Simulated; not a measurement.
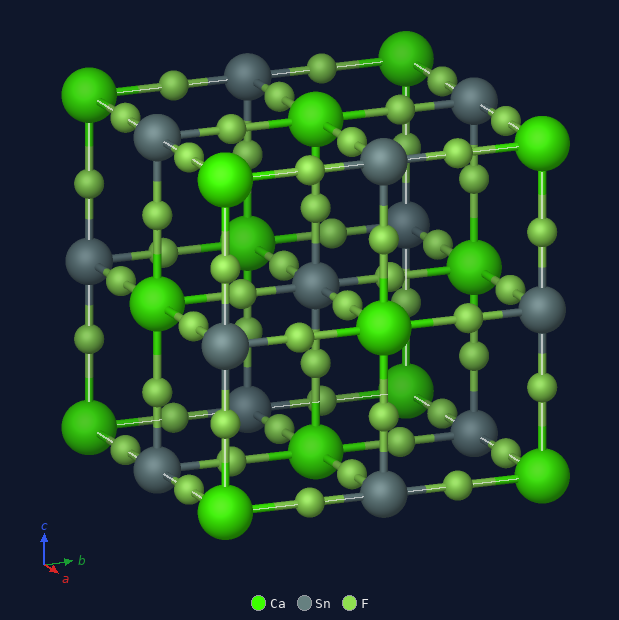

Shown here is a ball-and-stick view of the crystal, taken slightly off an axis. The conventional unit cell is outlined; an atom on or near a face, edge or corner is repeated at each equivalent position.

CaSnF6, space group Fm-3m (No. 225), a = 8.427 Å, b = 8.427 Å, c = 8.427 Å, α = 90.00°, β = 90.00°, γ = 90.00°. Origin of the cell: a structure listed in the Materials Project. Earlier steps of the study, as a rule a relaxation of our own, may have changed the cell and positions, so they can lie some per cent off the listed ones. A calculation with the program used it as input.

This one geometry was computed with an electronic-structure code (DFT, plane waves, PAW) at five levels of theory: r2SCAN, PBE0, PBE with spin-orbit coupling, HSE06 and PBE. It was relaxed beforehand with r2SCAN.

> Which level gives the highest pressure at this volume, and what does that say about its equilibrium volume?

Highest: PBE with spin-orbit coupling (3.0 GPa) and PBE (3.0 GPa), which points to the largest equilibrium volume. Lowest, with the smallest volume: r2SCAN (0.0 GPa), PBE0 (0.2 GPa) and HSE06 (0.2 GPa). Levels within 0.5 GPa of each other can't be told apart.

> How does the band gap change with the level of theory?

PBE with spin-orbit coupling: a gap of 5.79 eV, direct; PBE: a gap of 5.80 eV, direct; r2SCAN: a gap of 6.67 eV, direct; HSE06: a gap of 8.09 eV, direct; PBE0: a gap of 8.87 eV, direct.

> Collect the results in a table.

| level | cutoff (eV) | k-mesh of the run's cell | gap (eV) | pressure (GPa) |
| --- | --- | --- | --- | --- |
| r2SCAN | 500 | 6×6×6 | 6.67 | 0.0 |
| PBE0 | 420 | 4×4×4 | 8.87 | 0.2 |
| PBE with spin-orbit coupling | 420 | 6×6×6 | 5.79 | 3.0 |
| HSE06 | 420 | 4×4×4 | 8.09 | 0.2 |
| PBE | 420 | 6×6×6 | 5.80 | 3.0 |

Gaps are taken on the k-mesh, the band path or extra points of each run.

Time and hardware: 5 timed runs behind this (inputs of 8 atoms) needed 4 to 76 s of wall time each (median 23 s), on 4 threads of Arm Neoverse V1. Among them: PBE band structure, 4 s; r2SCAN single point, 7.1 s; PBE0 single point, 73 s; HSE06 single point, 76 s. Launch command: `dft run input.yaml --threads 4 --pin off --max-ram 5529MiB --backend cpu --events-out ev --progress --plain --runs-dir out`. This isn't a like-for-like benchmark. The hosts were shared, and the program was a development build.
